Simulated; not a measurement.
CaGa. A set of calculations on one system.

Space group Cmcm. The cell comes from a database of computed structures, not from a measurement.

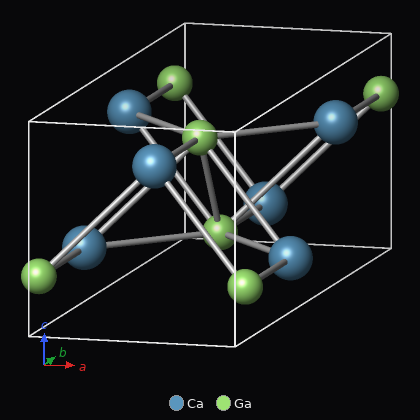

The conventional cell.

```xyz
8
Lattice="4.2495 0.0000 0.0000 0.0000 11.3326 0.0000 0.0000 0.0000 4.3282" Properties=species:S:1:pos:R:3 pbc="T T T"
Ca    2.1248    1.6358    3.2461
Ca    0.0000    7.3021    3.2461
Ca    0.0000    4.0306    1.0820
Ca    2.1248    9.6969    1.0820
Ga    2.1248    4.9298    3.2461
Ga    0.0000   10.5961    3.2461
Ga    0.0000    0.7365    1.0820
Ga    2.1248    6.4028    1.0820
```

These are results of an electronic-structure code, DFT PBE, scalar-relativistic, plane waves, PAW, not measurements.

Core electrons are frozen (PAW), so the maps are meaningful between the atoms, not at the nuclei.

### 1. Bonding charge

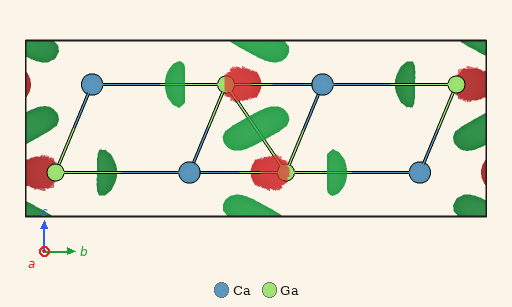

Density of the crystal less the sum of free-atom densities: green surfaces at +0.03 and red ones at −0.03 e/Å³, in the conventional cell seen along the a axis (the regions close to the nuclei are left out). Cores are masked to 1.0 Å (Ca) and 0.8 Å (Ga).

Read the map: where is density gained and where lost?

Ga–Ga (2.62 Å): Δρ is +0.06 e/Å³ at the midpoint. Ca–Ga (3.16 Å): Δρ is +0.009 e/Å³ at the midpoint. Over the whole cell, outside the masked cores, the largest gain, 0.06 e/Å³, lies 1.3 Å from a gallium nucleus, and the largest loss lies at the edge of the masked core of Ga. In all about 0.18 e an atom is rearranged against the free atoms. Bader charges: Ca +1.26 and Ga −1.26 e. Among metals such charges hang on how the charge between the atoms is shared out.

### 2. Moving an atom

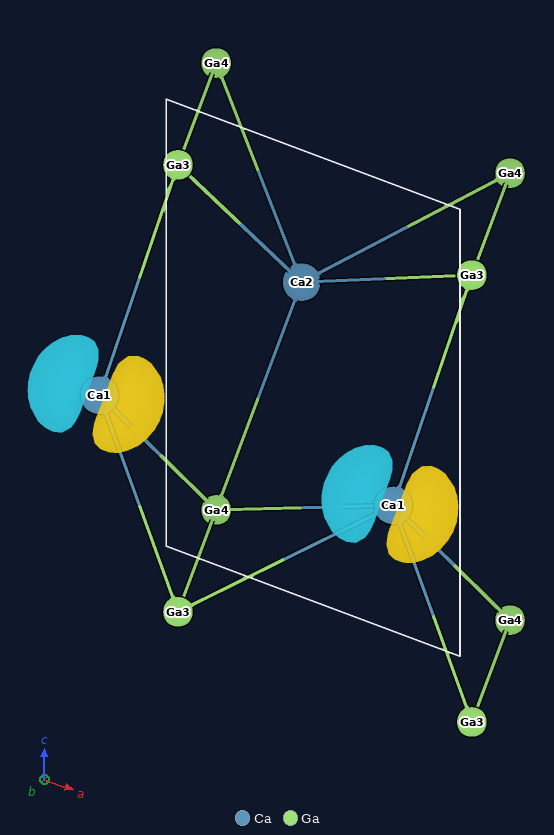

CaGa: one atom of the 4-atom cell (and its periodic copies) was moved a little. Density after less density before, yellow at +0.3 and cyan at −0.3 e/Å³, seen along the b axis; cell a = 4.25 Å, b = 4.33 Å, c = 6.05 Å, α = 90.00°, β = 110.56°, γ = 90.00°. The lobes lie largely inside the PAW sphere, where the density is a smoothed one.

Find the displaced atom and its direction.

Ca1 moved towards the yellow lobe, to the right in the picture. In the run the shift was 0.10 Å along [1 0 0] in the axes of the cell drawn.

How much does the computed force on the atom change?

The force on it changes by 0.28 eV/Å along the move, against it: a stiffness of about 2.8 eV/Å² for this sublattice shift.

### 3. Change of volume

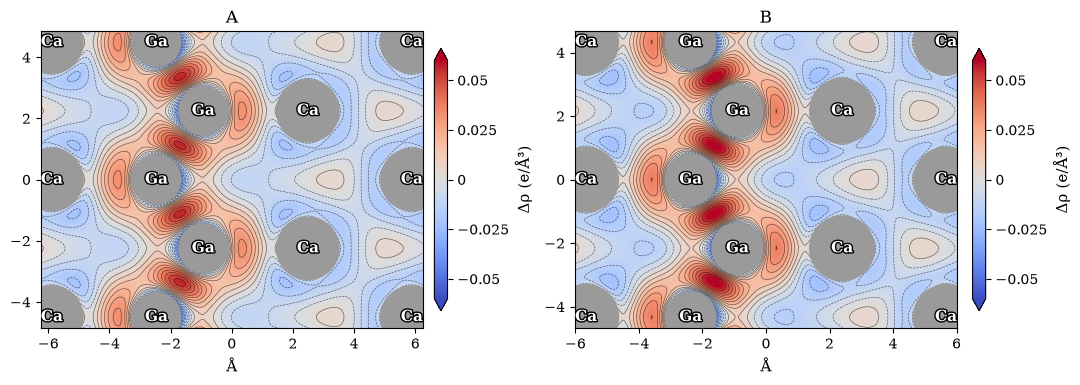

CaGa: deformation density on the (100) plane of the conventional cell at two volumes, with the same fractional coordinates and one colour scale. Grey discs cover the cores.

How do the two volumes compare, and how does the bonding charge respond?

A is the larger cell: A has 112 % of the volume of B. From B to A, Ga–Ga goes from 2.62 to 2.72 Å, and Δρ at its midpoint from +0.065 to +0.057 e/Å³. The pressure is 0.8 GPa in B and −3.0 GPa in A. The rearranged charge is 0.18 e an atom in B and 0.18 e in A.

### 4. Taking out a sublattice

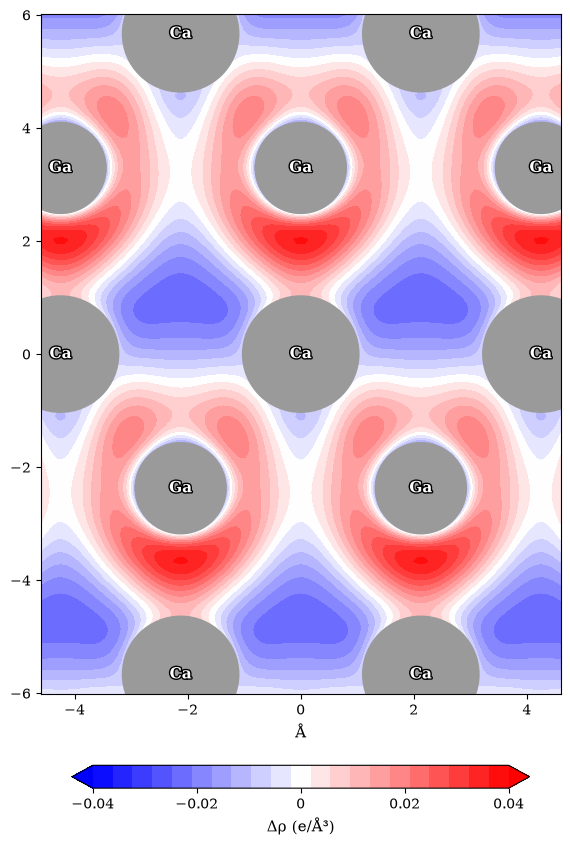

*Density of the crystal less the densities of its Ca sublattice and of the rest (Ga), each computed alone with the atoms in place (the rest without spin, the Ca sublattice without): a map on the (001) plane of the conventional cell, with grey discs over the atomic cores. Cores are masked to 1.0 Å (Ca) and 0.8 Å (Ga).*

Which way does charge flow, and where does it go?

Over the whole cell, outside the masked cores, the largest gain, 0.04 e/Å³, lies 1.2 Å from a gallium nucleus, and the largest loss lies at the edge of the masked core of Ga.
About 0.3 e is rearranged for each Ca atom.
By Bader's partition Ca carries +1.26 e, so it gives electrons to the rest. Among metals such charges hang on how the charge between the atoms is shared out.

How much energy binds the Ca sublattice to the rest, with both frozen?

E(crystal) − E(Ca sublattice) − E(rest) is −2.2 eV for each Ca atom (negative: bound). The references are the frozen sublattices, not the elements, so this isn't a formation energy. A moment in a sublattice run without spin would make it less negative.

### 5. Putting it together

The two pressures give a mean stiffness −ΔP/Δln V of about 34 GPa over this range, with the atoms held at their fractional positions.

Run times: 5 timed runs behind this (inputs of 2 to 4 atoms) needed 18 to 84 s of wall time each (median 49 s), on one thread of Arm Neoverse V1. Launch command: `dft run input.yaml --threads 1 --pin off --max-ram 2560MiB --backend cpu --events-out ev --progress --plain --runs-dir out`. The hosts were shared, so the times are rough. The program was a development build.
